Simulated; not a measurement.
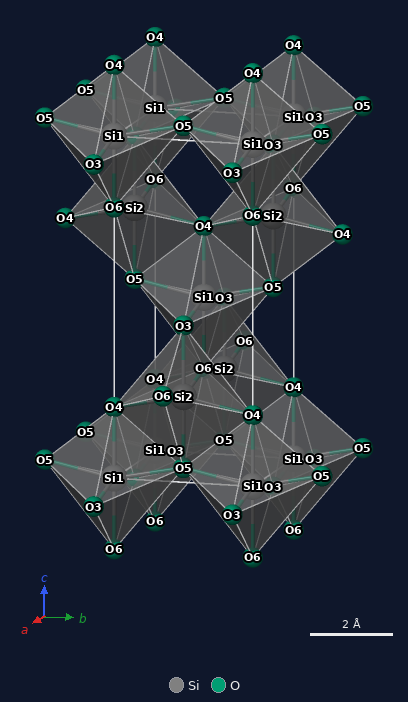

Fig. 1: The structure as given in the input (polyhedral view of the cell 2 times as large as that of the calculation, set on its symmetry axes, seen slightly off an axis; polyhedra are completed across the faces of the cell; atoms are numbered from 1 in the order of the input).

# What a change does: single-point calculation on SiO2

System: SiO2 (I4₁/amd, 6 atoms in the cell).
Method of run 1: DFT PBE, scalar-relativistic, plane waves, PAW, no spin polarisation.

The structure was made by swapping elements on the sites of another compound; it need not be a known phase. Text and figures count atoms from 1; the logs count them from 0 in places.

### The input, run 1
```yaml
crystal:
  lattice:
    - [-1.7633089349, 1.7633089349, 4.2599133305]
    - [1.7633089349, -1.7633089349, 4.2599133305]
    - [1.7633089349, 1.7633089349, -4.2599133305]
  atoms:
    - { symbol: Si, position: [0.0, 0.0, 0.0] }
    - { symbol: Si, position: [0.75, 0.25, 0.5] }
    - { symbol: O, position: [0.9578394933, 0.4578394933, 0.5] }
    - { symbol: O, position: [0.2078394933, 0.2078394933, 0.0] }
    - { symbol: O, position: [0.5421605067, 0.0421605067, 0.5] }
    - { symbol: O, position: [0.7921605067, 0.7921605067, 0.0] }
basis:
  ecutwfc: 420
kpoints:
  mp_grid: { grid: [10, 10, 10] }
  band_path: { path: [VBM, CBM], npoints: 2 }
hamiltonian:
  xc: pbe
scf:
  occupations: { method: gaussian, width: 0.02 }
output:
  forces: true
  stress: true
  eigenvalues: true
checkpoint:
  read: start.run
  write: ck
  compress: false
  write_wavefunctions: false
  write_every: 100000
```

Command:
```bash
dft run input.yaml --threads 1 --pin off --max-ram 2560MiB --backend cpu --events-out ev --progress --plain --runs-dir out
```

Hardware: 1 thread of Arm Neoverse V2, 24 GiB of memory available, shared host.

### Output, shortened to warnings, some set-up lines, iterations and results (run 1)
```
Basis set: ecut = 420 eV, 1055 PW (Γ), exchange–correlation on 72×72×72 points (8 copies of the dense FFT grid, shifted against one another)
Symmetry: 16 space group operations
k-points: 102 of 1000
Initial density: read from a saved state, or passed on in memory by an earlier SCF of this step, an earlier step, the calling program or the single point that the run made first
[...]
SCF iter   1: F=—  HF=-3546.747731 eV  |F-HF|=—  |Δ(HF+E_count)|=         —  Δρ=5.56e-7  dr2=1.38e-10  ethr=2.95e-7  ⟨swp⟩=3.0  Hψ=19261  notcnv=0
SCF iter   2: F=-3546.747731 eV  HF=-3546.747731 eV  |F-HF|=3.06e-10  |Δ(HF+E_count)|=   2.85e-8  Δρ=1.02e-6  dr2=3.78e-10  ethr=1.00e-12  ⟨swp⟩=7.1  Hψ=10292  notcnv=0
SCF 1 converged in 2 iterations: F = -3546.747731 eV  dr2 = 3.78e-10
NSCF: frozen V_eff on 30 k-points
NSCF: frozen V_eff on 30 k-points
NSCF: frozen V_eff on 30 k-points
NSCF: frozen V_eff on 30 k-points
NSCF: frozen V_eff on 9 k-points
NSCF: frozen V_eff on 4 k-points
NSCF: frozen V_eff on 9 k-points
NSCF: frozen V_eff on 9 k-points
NSCF: frozen V_eff on 9 k-points
NSCF: frozen V_eff on 6 k-points
NSCF: frozen V_eff on 6 k-points
NSCF: frozen V_eff on 6 k-points
NSCF: frozen V_eff on 3 k-points
SCF converged after 2 iterations
Free energy (F): -3546.747731 eV
Harris-Foulkes:  -3546.747731 eV  (|F-HF|=3.06e-10)
Internal energy: -3546.747731 eV  (E = F + TS)
E sigma→0 (E₀):  -3546.747731 eV
Fermi energy:    10.649321 eV
--- Per-component energies (eV) ---
  E_band       = 6.362532
  E_kinetic    = 810.083116
  E_local      = -1433.641225  (includes V_loc(G=0)·N_el)
  E_nonlocal   = 235.655143
  E_hartree    = 512.018219
  E_xc         = -410.761919
  E_vxc        = -477.954102  (∫ρ·V_xc dr)
  E_paw        = -1661.062406  (= ΣΔE_a)
  E_vpaw       = -151.826220  (= ΣTr[D̂ρ^β])
  E_aug_tail   = 0.010182  (compensation charges beyond the density's cutoff)
  E_ewald      = -1599.048840
  E_smearing   = -0.000000  (= −TS)
  E_closure    = 0.000000  (closes the sum)
  Σ components = -3546.747731   (vs F -3546.747731, Δ=0.00e0)
--- Forces (eV/Å), atoms counted from 1 ---
  atom   1  Si     0.00000000     0.00000000     0.00000000
  atom   2  Si     0.00000000     0.00000000     0.00000000
  atom   3  O      0.00000000    -0.00000000    -0.00092652
  atom   4  O      0.00000000    -0.00000000    -0.00092652
  atom   5  O     -0.00000000    -0.00000000     0.00092652
  atom   6  O      0.00000000    -0.00000000     0.00092652
  max |Σ_I F_I| component: 1.47e-17 eV/Å
--- Stress (GPa, compression-positive) ---
        0.071529      -0.000000       0.000000
       -0.000000       0.071529       0.000000
       -0.000000      -0.000000      -0.004515
  P = ⅓ Tr σ = 0.0462 GPa (0.462 kbar)
```

The input of run 2 differs as follows (lines with − go, lines with + come):
```diff
-  band_path: { path: [VBM, CBM], npoints: 2 }
+  max_iter: 75
-checkpoint:
-  read: start.run
-  write: ck
-  compress: false
-  write_wavefunctions: false
-  write_every: 100000
+magnetization:
+  spin_polarized: true
+  initial_magnetization: 15
```

Predict how the results change.

The energy is the same within 0.01 meV per atom. With spin allowed, the absolute moment of the cell comes to 0.00 μB. On the same kind of shared host run 2 took about 3 times as long.

### Output, shortened to warnings, some set-up lines, iterations and results (run 2)
```
WARN: the starting moments were not kept: the SCF closed with an absolute magnetisation of 1.1e-6 μB, where they sum to 15 μB in size (6 sites). That is at most 0.1 of that sum. Measured as dr2_m measures the in/out step, that magnetisation stands 1.9e-13 eV from none, at or under the dr2_threshold of 1.0e-7 eV: it is no larger than a step whose dr2_m would equal this threshold. The system may …
Basis set: ecut = 420 eV, 1055 PW (Γ), exchange–correlation on 72×72×72 points (8 copies of the dense FFT grid, shifted against one another)
Symmetry: 16 space group operations
k-points: 102 of 1000
Initial density: superposition of atomic densities (chi_scale 0.1, normalization cell, long waves kept (reshape's long-wave potential 0.00 eV rms))
[...]
SCF iter   1: F=—  HF=-3456.655556 eV  |F-HF|=—  |Δ(HF+E_count)|=         —  Δρ=7.44e-2 (↑7.44e-2 ↓6.06e-2)  dr2=4.92e0  dr2_m=1.02e0  M=15.000 μB ∫|m|=15.000 μB  β_m=1.00  …
SCF iter   2: F=—  HF=-3537.864949 eV  |F-HF|=—  |Δ(HF+E_count)|=         —  Δρ=2.92e-1 (↑1.79e-1 ↓2.92e-1)  dr2=1.28e1  dr2_m=2.50e1  M=0.000 μB ∫|m|=0.905 μB  β_m=0.30  …
SCF iter   3: F=—  HF=-3540.555908 eV  |F-HF|=—  |Δ(HF+E_count)|=    2.69e0  Δρ=1.76e-1 (↑1.57e-1 ↓1.76e-1)  dr2=1.30e0  dr2_m=1.30e1  M=0.000 μB ∫|m|=0.626 μB  β_m=0.30  …
SCF iter   4: F=—  HF=-3543.541039 eV  |F-HF|=—  |Δ(HF+E_count)|=    2.99e0  Δρ=1.24e-1 (↑1.24e-1 ↓1.14e-1)  dr2=2.14e-1  dr2_m=6.71e0  M=0.000 μB ∫|m|=0.455 μB  β_m=0.30  …
SCF iter   5: F=—  HF=-3545.183134 eV  |F-HF|=—  |Δ(HF+E_count)|=    1.64e0  Δρ=8.41e-2 (↑8.20e-2 ↓8.41e-2)  dr2=6.02e-3  dr2_m=3.35e0  M=0.000 μB ∫|m|=0.356 μB  β_m=0.30  …
[... 7 lines ...]
SCF iter  13: F=—  HF=-3546.747730 eV  |F-HF|=—  |Δ(HF+E_count)|=   5.43e-6  Δρ=1.85e-5 (↑1.85e-5 ↓1.73e-5)  dr2=6.44e-9  dr2_m=1.53e-7  M=0.000 μB ∫|m|=0.000 μB  β_m=0.83  …
SCF iter  14: F=—  HF=-3546.747731 eV  |F-HF|=—  |Δ(HF+E_count)|=   3.64e-7  Δρ=1.79e-6 (↑1.48e-6 ↓1.79e-6)  dr2=2.98e-9  dr2_m=5.33e-10  M=0.000 μB ∫|m|=0.000 μB  β_m=0.76  …
SCF iter  15: F=—  HF=-3546.747731 eV  |F-HF|=—  |Δ(HF+E_count)|=   1.13e-9  Δρ=4.82e-7 (↑3.19e-7 ↓4.82e-7)  dr2=6.57e-11  dr2_m=4.59e-11  M=0.000 μB ∫|m|=0.000 μB  β_m=0.82  …
SCF iter  16: F=-3546.747731 eV  HF=-3546.747731 eV  |F-HF|=4.09e-12  |Δ(HF+E_count)|=  9.60e-11  Δρ=9.62e-8 (↑8.39e-8 ↓9.62e-8)  dr2=3.45e-12  dr2_m=2.66e-12  M=0.000 μB …
SCF 1 converged in 16 iterations: F = -3546.747731 eV  dr2 = 3.45e-12
WARN: the starting moments were not kept: the SCF closed with an absolute magnetisation of 1.1e-6 μB, where they sum to 15 μB in size (6 sites). That is at most 0.1 of that sum. Measured as dr2_m measures the in/out step, that magnetisation stands 1.9e-13 eV from none, at or under the dr2_threshold …
SCF converged after 16 iterations
Magnetization: 0.0000 μB (16.0000 up, 16.0000 down)
Absolute magnetization: 0.0000 μB (∫|ρ↑−ρ↓|, with the PAW one-centre terms)
Spin contamination: 0.0000 ħ² per cell (⟨S²⟩ above its minimum at these occupations)
Per-site moments (μB) at R_I (Å): [(-5.7567454998690265e-9, 0.7304370381932542), (-5.7567455263235405e-9, 0.7304370381932542), (-3.698121979011637e-8, 0.7304370381932542), (-3.6981219788719995e-8, 0.7304370381932543), (-3.698121968127945e-8, 0.7304370381932542), (-3.698121968638868e-8, …
Free energy (F): -3546.747731 eV
Harris-Foulkes:  -3546.747731 eV  (|F-HF|=4.09e-12)
Internal energy: -3546.747731 eV  (E = F + TS)
E sigma→0 (E₀):  -3546.747731 eV
Fermi energy:    10.649330 eV
--- Per-component energies (eV) ---
  E_band       = 6.362842
  E_kinetic    = 810.082915
  E_local      = -1433.640542  (includes V_loc(G=0)·N_el)
  E_nonlocal   = 235.655017
  E_hartree    = 512.017760
  E_xc         = -410.761911
[...]
```

### The two runs side by side

| quantity | run 1 | run 2 |
| --- | --- | --- |
| outcome | converged | converged |
| free energy per atom (eV) | −591.1246 | −591.1246 |
| gap on the mesh (eV) | 5.80 | 5.80 |
| pressure (GPa) | 0.05 | 0.05 |
| largest force (eV/Å) | 0.001 | 0.001 |
| irreducible k-points | 102 | 102 |
| plane waves at Γ | 1055 | 1055 |
| net moment of the cell (μB) | – | 0.00 |
| absolute moment of the cell (μB) | – | 0.00 |
| wall time (shared host) | 12 s | 34 s |

For run 2: The input was spoiled on purpose: a spin that needn't suit the system (`magnetization`). It hardly changed the energy here: the run converged to that of the sound run within 1 meV per atom. Warnings: starting moments were lost or changed.
